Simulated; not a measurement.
Consider Ge.

```yaml
crystal:
  lattice:
    - [2.69848, 2.69848, 0.00000]
    - [-2.92335, 2.92335, 0.00000]
    - [0.00000, 0.00000, 5.54705]
  atoms:
    - { symbol: Ge, position: [0.50000, 0.75000, 0.12500] }
    - { symbol: Ge, position: [0.00000, 0.25000, 0.62500] }
    - { symbol: Ge, position: [0.00000, 0.75000, 0.37500] }
    - { symbol: Ge, position: [0.50000, 0.25000, 0.87500] }
```

Space group Imma; changed on purpose from its base cell (engineering shear strain xy -0.0800, normal strain along z -0.0133); not relaxed (largest force 0.8 eV/Å).

Method: DFT LDA, scalar-relativistic, plane waves, PAW.

What can the converged valence pseudo-density and electron localisation function tell about the bonding?

Answer. Ge–Ge (2.36 Å): ρ at the midpoint is about 0.58 e/Å³; the ELF peaks at about 0.75 between the atoms.

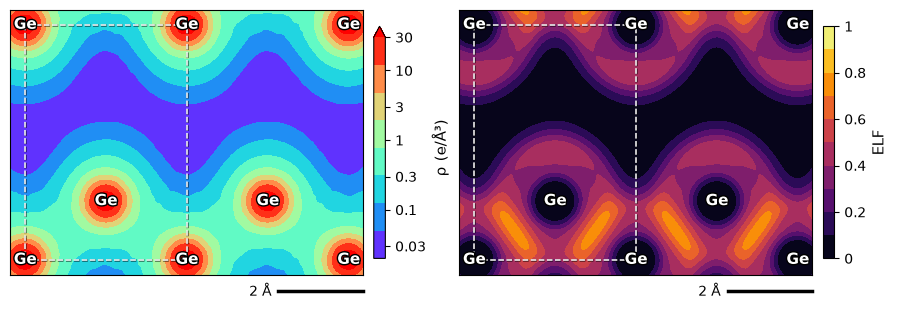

Computed valence pseudo-density and electron localisation function on the (010) plane of the conventional cell, in this order. 

Timing: the LDA single point behind this (2 atoms in its input) took 16 s of wall time on one thread of AMD EPYC 7R43 (Zen 3), with a peak memory of 0.56 GiB. The host was shared with other jobs. The program was a development build.
